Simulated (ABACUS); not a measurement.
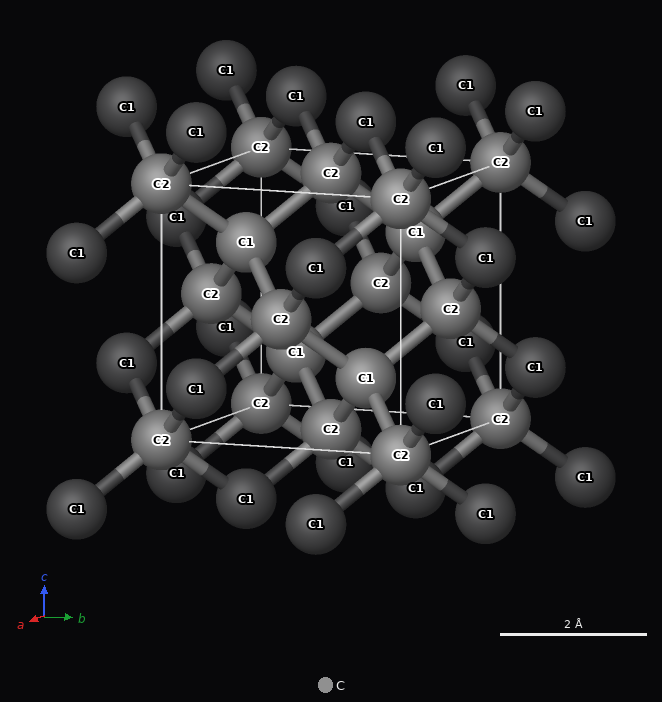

*The input geometry (ball-and-stick view of the cell 4 times as large as that of the calculation, set on its symmetry axes, seen slightly off an axis; neighbours outside the cell are drawn fainter; atoms are numbered from 1 in the order of the input).*

Near neighbours in the crystal (not all of them lie inside the picture): C has 4 C at 1.54 Å.

## Electronic-structure run of C (part 1 of 2)

The run: band-structure run of C (Fd-3m, 2 atoms in the cell). Method and program: Kohn-Sham DFT of a periodic cell, PBE, SG15 ONCV 1.2 PBE, no spin polarisation (ABACUS 3.10.1).

The structure derives from an entry of the Crystallography Open Database.

What the program printed:
```
ABACUS v3.10.1

               Atomic-orbital Based Ab-initio Computation at UStc

 ------------------------------------------------------------------------------------

 READING GENERAL INFORMATION
                           global_out_dir = OUT.C/
                           global_in_card = INPUT
                               pseudo_dir = ./
                              orbital_dir = ./
                                    DSIZE = 4
                                    GSIZE = 1

 READING UNITCELL INFORMATION
                                    ntype = 1
                  lattice constant (Bohr) = 1.88973
              lattice constant (Angstrom) = 1

 READING ATOM TYPE 1
                               atom label = C
                      L=0, number of zeta = 3
                      L=1, number of zeta = 3
                      L=2, number of zeta = 2
                      L=3, number of zeta = 1
             number of atom for this type = 2

                        TOTAL ATOM NUMBER = 2
DIRECT COORDINATES
    atom                   x                   y                   z     mag                  vx                  vy                  vz
taud_C1            0.2500000000        0.2500000000        0.2500000000  0.0000        0.0000000000        0.0000000000        0.0000000000
taud_C2            0.0000000000        0.0000000000        0.0000000000  0.0000        0.0000000000        0.0000000000        0.0000000000

                          Volume (Bohr^3) = 76.551
                             Volume (A^3) = 11.3437

 Lattice vectors: (Cartesian coordinate: in unit of a_0)
                   +0            +1.78337            +1.78337
             +1.78337                  +0            +1.78337
             +1.78337            +1.78337                  +0
 Reciprocal vectors: (Cartesian coordinate: in unit of 2 pi/a_0)
            -0.280368           +0.280368           +0.280368
            +0.280368           -0.280368           +0.280368
            +0.280368           +0.280368           -0.280368
 The esolver type has been set to : ksdft_lcao

                PAO radial cut off (Bohr) = 10

 Read in pseudopotential file is C_ONCV_PBE-1.2.upf
                     pseudopotential type = NC
          exchange-correlation functional = PBE
                 nonlocal core correction = 0
                        valence electrons = 4
                                     lmax = 1
                           number of zeta = 0
                     number of projectors = 4
                           L of projector = 0
                           L of projector = 0
                           L of projector = 1
                           L of projector = 1
     initial pseudo atomic orbital number = 0

 SETUP THE ELECTRONS NUMBER
             electron number of element C = 4
       total electron number of element C = 8
            AUTOSET number of electrons:  = 8
                           occupied bands = 4
                                   NLOCAL = 58
                                   NBANDS = 14
                                   NBANDS = 14
                                   NLOCAL = 58

 SETUP THE PLANE WAVE BASIS
 energy cutoff for charge/potential (unit:Ry) = 400
            fft grid for charge/potential = [ 32, 32, 32 ]
                        fft grid division = [ 4, 4, 4 ]
        big fft grid for charge/potential = [ 8, 8, 8 ]
                                     nbxx = 128
                                     nrxx = 8192

 SETUP PLANE WAVES FOR CHARGE/POTENTIAL
                    number of plane waves = 10417
                         number of sticks = 637

 PARALLEL PW FOR CHARGE/POTENTIAL
     PROC   COLUMNS(POT)             PW
        1            159           2604
        2            159           2604
        3            159           2604
        4            160           2605
 --------------- sum -------------------
        4            637          10417
                            number of |g| = 153
                                  max |g| = 36.1589
                                  min |g| = 0.62885

----------- Double Check Mixing Parameters Begin ------------
mixing_type: broyden
mixing_beta: 0.7
mixing_gg0: 1
mixing_gg0_min: 0.1
mixing_ndim: 8
----------- Double Check Mixing Parameters End ------------

 LATTICE VECTORS: (CARTESIAN COORDINATE: IN UNIT OF A0)
                   +0            +1.78337            +1.78337
             +1.78337                  +0            +1.78337
             +1.78337            +1.78337                  +0
                       right hand lattice = 1
                                   NORM_A = 2.52207
                                   NORM_B = 2.52207
                                   NORM_C = 2.52207
                           ALPHA (DEGREE) = 60
                           BETA  (DEGREE) = 60
                           GAMMA (DEGREE) = 60

 The lattice vectors have been changed (STRU_SIMPLE.cif)

(for optimal symmetric configuration:)
                             BRAVAIS TYPE = 3
                     BRAVAIS LATTICE NAME = 03. Cubic F (face-centered)
                                    ibrav = 3
                                    IBRAV = 3
                                  BRAVAIS = FACE CENTERED CUBIC
                       LATTICE CONSTANT A = 3.56674
Original cell was already a primitive cell.
                        ROTATION MATRICES = 48
              PURE POINT GROUP OPERATIONS = 24
                   SPACE GROUP OPERATIONS = 48
                                       C2 = 3
                                       C3 = 8
                                       C4 = 0
                                       C6 = 0
                                       S1 = 6
                                       S3 = 0
                                       S4 = 6
                                       S6 = 0
                              POINT GROUP = T_d
               POINT GROUP IN SPACE GROUP = O_h

 SETUP K-POINTS
                                    nspin = 1
                   Input type of k points = Monkhorst-Pack(Gamma)
                                   nkstot = 1728
                       right hand lattice = 1
(for reciprocal lattice: )
                             BRAVAIS TYPE = 2
                     BRAVAIS LATTICE NAME = 02. Cubic I (body-centered)
                                    ibrav = 2
                       right hand lattice = 1
(for k-lattice: )
                             BRAVAIS TYPE = 2
                     BRAVAIS LATTICE NAME = 02. Cubic I (body-centered)
                                    ibrav = 2
                       right hand lattice = 1
                        ROTATION MATRICES = 48
                               nkstot_ibz = 72
K-POINTS REDUCTION ACCORDING TO SYMMETRY
     IBZ    DIRECT_X    DIRECT_Y    DIRECT_Z  WEIGHT  ibz2bz
       1  0.00000000  0.00000000  0.00000000  0.0006       0
       2  0.08333333  0.08333333  0.08333333  0.0046       1
       3  0.16666667  0.16666667  0.16666667  0.0046       2
       4  0.25000000  0.25000000  0.25000000  0.0046       3
       5  0.33333333  0.33333333  0.33333333  0.0046       4
       6  0.41666667  0.41666667  0.41666667  0.0046       5
       7  0.50000000  0.50000000  0.50000000  0.0023       6
       8  0.08333333  0.08333333  0.00000000  0.0035      13
       9  0.16666667  0.16666667  0.08333333  0.0139      14
      10  0.25000000  0.25000000  0.16666667  0.0139      15
      11  0.33333333  0.33333333  0.25000000  0.0139      16
      12  0.41666667  0.41666667  0.33333333  0.0139      17
      13  0.50000000  0.50000000  0.41666667  0.0139      18
      14  0.50000000  0.41666667  0.41666667  0.0139      19
      15  0.41666667  0.33333333  0.33333333  0.0139      20
      16  0.33333333  0.25000000  0.25000000  0.0139      21
      17  0.25000000  0.16666667  0.16666667  0.0139      22
      18  0.16666667  0.08333333  0.08333333  0.0069      23
      19  0.16666667  0.16666667  0.00000000  0.0035      26
      20  0.25000000  0.25000000  0.08333333  0.0139      27
      21  0.33333333  0.33333333  0.16666667  0.0139      28
      22  0.41666667  0.41666667  0.25000000  0.0139      29
      23  0.50000000  0.50000000  0.33333333  0.0139      30
      24 -0.41666667  0.41666667  0.41666667  0.0139      31
      25  0.50000000  0.33333333  0.33333333  0.0139      32
      26  0.41666667  0.25000000  0.25000000  0.0139      33
      27  0.33333333  0.16666667  0.16666667  0.0069      34
      28  0.25000000  0.25000000  0.00000000  0.0035      39
      29  0.33333333  0.33333333  0.08333333  0.0139      40
      30  0.41666667  0.41666667  0.16666667  0.0139      41
[... 42 further k points ...]

                               nkstot now = 72
[... K-POINTS DIRECT COORDINATES: 72 rows ...]

           k-point number in this process = 72
       minimum distributed K point number = 72
[... stars of the k points ...]

[... K-POINTS CARTESIAN COORDINATES: 72 rows ...]

[... K-POINTS DIRECT COORDINATES: 72 rows ...]

 SETUP PLANE WAVES FOR WAVE FUNCTIONS
     energy cutoff for wavefunc (unit:Ry) = 100
              fft grid for wave functions = [ 32, 32, 32 ]
                    number of plane waves = 1917
                         number of sticks = 199

 PARALLEL PW FOR WAVE FUNCTIONS
     PROC   COLUMNS(POT)             PW
        1             50            481
        2             49            477
        3             50            479
        4             50            480
 --------------- sum -------------------
        4            199           1917

 SET NONLOCAL PSEUDOPOTENTIAL PROJECTORS
 max number of nonlocal projetors among all species is 4

 -------------------------------------------
 SELF-CONSISTENT
 -------------------------------------------

 SETUP SEARCHING RADIUS FOR PROGRAM TO SEARCH ADJACENT ATOMS
                  longest orb rcut (Bohr) = 6
   longest nonlocal projector rcut (Bohr) = 1.44
                     search radius (Bohr) = 14.9
              searching radius is (Bohr)) = 14.9
         searching radius unit is (Bohr)) = 1.89
                         PeriodicBoundary = 1
                        Radius(unit:lat0) = 7.87
                                   glayer = [ 5, 5, 5 ]
                             glayer_minus = [ 4, 4, 4 ]

Find the coordinate range of the input atom(unit:lat0).
                                  min_tau = [ -14.3, -14.3, -14.3 ]
                                  max_tau = [ 15.2, 15.2, 15.2 ]
                                BoxNumber = [ 9, 9, 9 ]

 SETUP EXTENDED REAL SPACE GRID FOR GRID INTEGRATION
                          real space grid = [ 32, 32, 32 ]
                 big cell numbers in grid = [ 8, 8, 8 ]
             meshcell numbers in big cell = [ 4, 4, 4 ]
                        extended fft grid = [ 13, 13, 13 ]
                dimension of extened grid = [ 35, 35, 35 ]
                            UnitCellTotal = 125
              Atom number in sub-FFT-grid = 2
    Local orbitals number in sub-FFT-grid = 58
                                ParaV.nnr = 118173
                                 init_chg = atomic

 LCAO ALGORITHM --------------- ION=   1  ELEC=   1--------------------------------

 Density error is 0.153019548713
----------------------------------------------------------
     Energy           Rydberg                 eV
----------------------------------------------------------
 E_KohnSham     -22.7784754071       -309.9170572897
 E_Harris       -22.3092878957       -303.5334337041
 E_Fermi        1.1392419363         15.5001817337
----------------------------------------------------------

 LCAO ALGORITHM --------------- ION=   1  ELEC=   2--------------------------------

 Density error is 0.0341543555125
----------------------------------------------------------
     Energy           Rydberg                 eV
----------------------------------------------------------
 E_KohnSham     -22.7837522126       -309.9888519111
 E_Harris       -22.6797618037       -308.5739898136
 E_Fermi        1.1800668627         16.0556333539
----------------------------------------------------------

 LCAO ALGORITHM --------------- ION=   1  ELEC=   3--------------------------------

 Density error is 0.00519332186964
----------------------------------------------------------
     Energy           Rydberg                 eV
----------------------------------------------------------
 E_KohnSham     -22.7840611996       -309.9930558959
 E_Harris       -22.7814601418       -309.9576666878
 E_Fermi        1.1912329288         16.2075554771
----------------------------------------------------------

 LCAO ALGORITHM --------------- ION=   1  ELEC=   4--------------------------------

 Density error is 0.000287390780772
----------------------------------------------------------
     Energy           Rydberg                 eV
----------------------------------------------------------
 E_KohnSham     -22.7840637502       -309.9930905983
 E_Harris       -22.7839808560       -309.9919627648
 E_Fermi        1.1919303084         16.2170438126
----------------------------------------------------------

 LCAO ALGORITHM --------------- ION=   1  ELEC=   5--------------------------------

 Density error is 4.03626244551e-05
----------------------------------------------------------
     Energy           Rydberg                 eV
----------------------------------------------------------
 E_KohnSham     -22.7840637737       -309.9930909173
 E_Harris       -22.7839000390       -309.9908631931
 E_Fermi        1.1919475261         16.2172780717
----------------------------------------------------------

 LCAO ALGORITHM --------------- ION=   1  ELEC=   6--------------------------------

 Density error is 3.80436735554e-06
----------------------------------------------------------
     Energy           Rydberg                 eV
----------------------------------------------------------
 E_KohnSham     -22.7840637746       -309.9930909301
 E_Harris       -22.7840793177       -309.9933024042
 E_Fermi        1.1919658391         16.2175272337
----------------------------------------------------------

 LCAO ALGORITHM --------------- ION=   1  ELEC=   7--------------------------------

 Density error is 2.38935584501e-07
----------------------------------------------------------
     Energy           Rydberg                 eV
----------------------------------------------------------
 E_KohnSham     -22.7840637746       -309.9930909301
 E_Harris       -22.7840647209       -309.9931038045
 E_Fermi        1.1919644221         16.2175079538
----------------------------------------------------------

 LCAO ALGORITHM --------------- ION=   1  ELEC=   8--------------------------------

 Density error is 1.42144756325e-08
----------------------------------------------------------
     Energy           Rydberg                 eV
----------------------------------------------------------
 E_KohnSham     -22.7840637746       -309.9930909301
 E_KS(sigma->0) -22.7840637746       -309.9930909301
 E_Harris       -22.7840638315       -309.9930917042
 E_band         2.5617100338         34.8538530836
 E_one_elec     7.9711944218         108.4536640028
 E_Hartree      1.9343326214         26.3179454781
 E_xc           -7.1149023308        -96.8032124118
 E_Ewald        -25.5746884871       -347.9614879992
 E_entropy(-TS) -0.0000000000        -0.0000000000
 E_descf        0.0000000000         0.0000000000
 E_exx          0.0000000000         0.0000000000
 E_Fermi        1.1919643201         16.2175065663
----------------------------------------------------------

 charge density convergence is achieved
 final etot is -309.99309093 eV
 EFERMI = 16.217506566 eV
```
